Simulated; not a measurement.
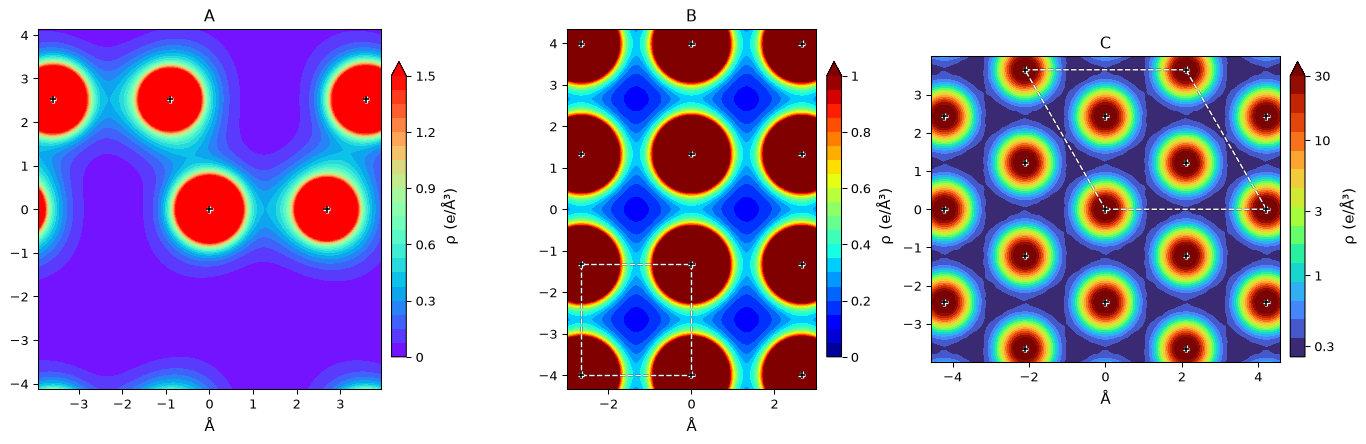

The valence electron density of 3 systems, each on a plane through atoms (crosses mark nuclei in the plane).

Level of theory: DFT PBE, scalar-relativistic, plane waves, PAW.

System 1: InAs, the (110) plane of the conventional cell. Space group P6₃mc; a generated structure, not necessarily the stable one.

```xyz
4
Lattice="4.3638 0.0000 0.0000 -2.1819 3.7792 0.0000 0.0000 0.0000 7.1749" Properties=species:S:1:pos:R:3 pbc="T T T"
In    0.0000    2.5195    0.0023
As    0.0000    2.5195    2.6883
In    2.1819    1.2597    3.5897
As    2.1819    1.2597    6.2757
```

System 2: Ag, the (001) plane of the conventional cell. Space group I4/mmm; changed on purpose from its base cell (strain -0.080 along x and y, +0.000 along z, atoms carried along); computed pressure about 36 GPa in this cell; computed without spin polarisation.

```
Ag
1.0
     1.87965   -1.87965    0.00000
     1.87965    1.87965    0.00000
     0.00000    0.00000    4.08620
Ag
2
Direct
  0.00000 0.00000 0.00000
  0.50000 0.50000 0.50000
```

System 3: Cu, the (001) plane of the calculation cell. Space group C2/m; a cell that goes back to a database of computed crystals (as listed there, or changed since), not necessarily the ambient phase; computed pressure about 13 GPa in this cell; computed without spin polarisation.

Match each panel to its system.

Answer. Panel A is system 1, InAs: the plane holds In and As. In–As (2.68 Å): the density is about 0.38 e/Å³ at the midpoint. Panel B is system 2, Ag: the plane holds Ag. Ag–Ag (2.66 Å): ρ is about 0.32 e/Å³ halfway. Panel C is system 3, Cu: the plane holds Cu. Cu–Cu (2.43 Å): ρ is about 0.34 e/Å³ halfway.

Wall time of the runs: PBE single point, 16 s on one thread; PBE cell relaxation (2 runs, 3 to 4 atoms), 52 s to 5.2 min each on 1 to 4 threads. They ran on Arm Neoverse N1. Launch command of the longest: `dft run input.yaml --threads 1 --pin off --max-ram 2560MiB --backend cpu --events-out ev --progress --plain --runs-dir out`. This isn't a like-for-like benchmark. The hosts were shared with other jobs. The program was a development build.
